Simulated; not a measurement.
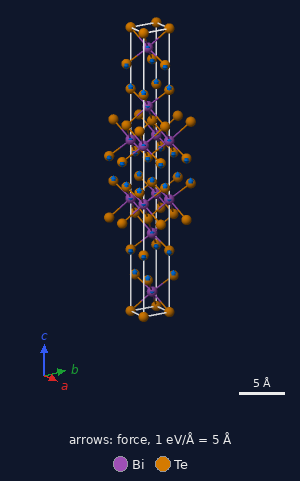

Starting geometry of solid Bi2Te3 (set up in R-3m) with the computed forces as blue arrows. Style: ball-and-stick. Shown: the conventional cell (3 times the calculation's cell), slightly off an axis. Lengths and directions refer to the drawn axes.

Level of theory: DFT, PBE, plane-wave PAW, default files, scalar-relativistic. (plane-wave cutoff 420 eV; k-point mesh 9 × 9 × 9; occupations fermi dirac; smearing width 0.01 eV; no spin polarisation; atoms relaxed in a fixed cell; force threshold 0.02 eV/Å; at most 60 steps)

### What follows when this structure is relaxed?

It isn't relaxed: the largest force vector, on Te atoms, is 0.13 eV/Å. The final displacements follow the starting forces only in part (cosine between the two patterns 0.70). Over 1 accepted move (2 points after the start) the energy falls by 4.1 meV per cell of the calculation. Largest force component: 0.13 eV/Å at the start, 0.0039 eV/Å at the end. The line search rejected the trial step at point 1 of the run, counted from 0. The largest moves, 0.040 Å, are those of Te atoms. Largest moves by element: Te 0.040 Å, Bi 0.018 Å. The lattice vectors keep their values. Near-neighbour distances that change, for instance: Bi–Te 3.071 → 3.084 Å, Bi–Te 3.271 → 3.283 Å. The space group stays R-3m (No. 166). The run took 3.5 min on 1 thread of Arm Neoverse N1 (shared host), peak memory 0.86 GiB.
